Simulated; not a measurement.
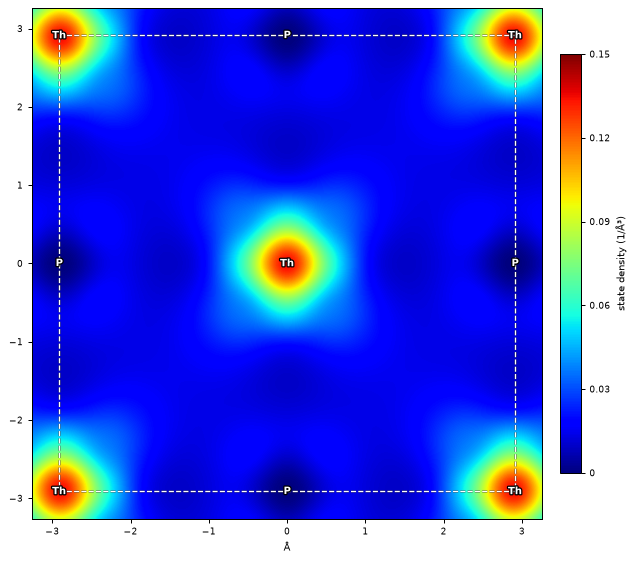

Figure 1: ThP. Density of the Kohn–Sham states from −0.25 to +0.25 eV about the Fermi level (the states at the Fermi level), scaled to one electron a cell: a map on the (010) plane of the conventional cell.

Space group Fm-3m; the calculation finds a residual pressure of about 3 GPa at this fixed cell.

Computed with an electronic-structure code, DFT r2SCAN, scalar-relativistic, plane waves, PAW.

In a PAW calculation such maps are meaningful between the atoms, not at the nuclei.

Q: Which atoms and orbitals make up these states?

A: Projected on a minimal set of atomic orbitals (Löwdin), they are Th 6d (55 %), Th 5f (35 %) and P 3p (10 %) (semilocal functionals place f levels too near the Fermi level). In space (atomic cells sized by Bader volumes) the density divides as Th about 55 % and P about 45 %. The two measures disagree here: the projection uses a minimal set of atomic orbitals, while the spatial cells share out diffuse density by volume.

The run took 2.7 s on 2 threads of Intel(R) Xeon(R) Platinum 8488C (Sapphire Rapids) (shared host), peak memory 0.57 GiB.
